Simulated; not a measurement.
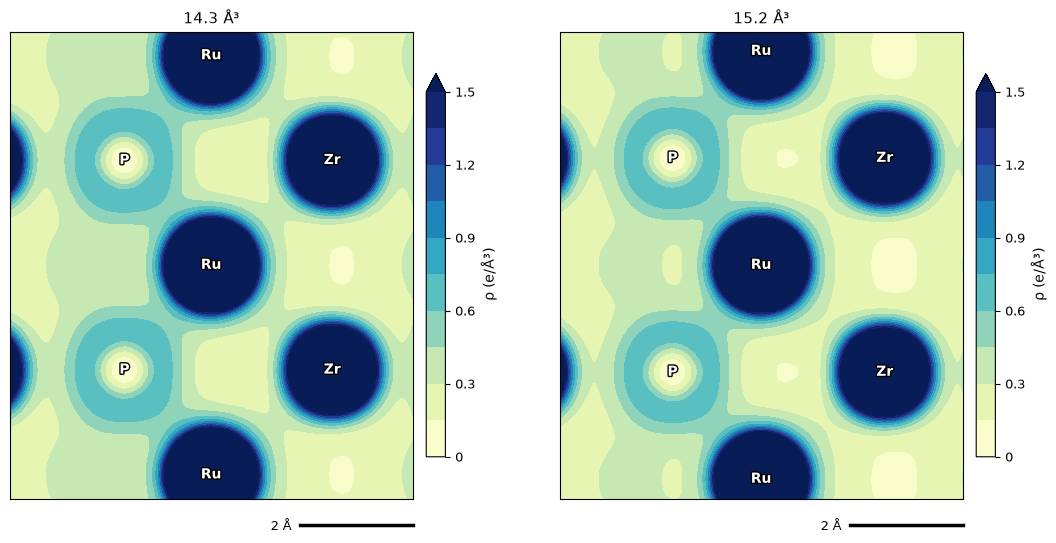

ZrPRu. The valence pseudo-density of cells scaled evenly to different volumes (given per atom above each panel), on the (010) plane of each (indices in the axes of the cell below), at one length scale and on one colour scale.

A structure from a database of computed crystals, not necessarily the ambient phase.

Computed with Kohn-Sham DFT of a periodic cell, PBEsol, built-in PAW.

The density is the valence pseudo-density of a PAW calculation; it isn't the true density close to the nuclei.

The largest cell:

```xyz
9
Lattice="6.4544 0.0000 0.0000 -3.2272 5.5897 0.0000 0.0000 0.0000 3.8010" Properties=species:S:1:pos:R:3 pbc="T T T"
Ru   -0.7887    1.3661    1.9005
Ru    1.5774    0.0000    1.9005
Ru    2.4385    4.2236    1.9005
Zr   -1.8849    3.2648    0.0000
Zr    3.7698    0.0000    0.0000
Zr    1.3423    2.3249    0.0000
P     0.0000    0.0000    0.0000
P     0.0000    3.7265    1.9005
P     3.2272    1.8632    1.9005
```

| volume (Å³/atom) | P–Ru contact in the plane (Å) | ρ at its midpoint (e/Å³) | pressure (GPa) | 
| --- | --- | --- | --- |
| 14.32 | 2.419 | 0.554 | 10.2 | 
| 14.63 | 2.436 | ? | ? | 
| 15.24 | 2.470 | 0.503 | −4.7 | 

**Estimate the missing row, and compare with the calculation.**

Over the known rows ln ρ falls by 1.89 per Å of P–Ru distance (the line through the two), which gives 0.536 e/Å³ at 2.436 Å; the calculation gives 0.536 e/Å³. For the pressure, a straight line in volume between the neighbouring rows gives 5.2 GPa; the calculation gives 4.6, lower because pressure rises ever faster on compression.

Wall time of the runs with 9 atoms in the input: PBEsol single point (2 runs), 13 to 14 s each; PBEsol band structure, 79 s. They ran on 4 threads of AMD EPYC 7571. Launch command: `dft run input.yaml --threads 4 --pin off --max-ram 11264MiB --backend cpu --events-out ev --progress --plain --runs-dir out`. Each time covers all that its run computed. The hosts were shared, so the times are rough. The program was a development build.
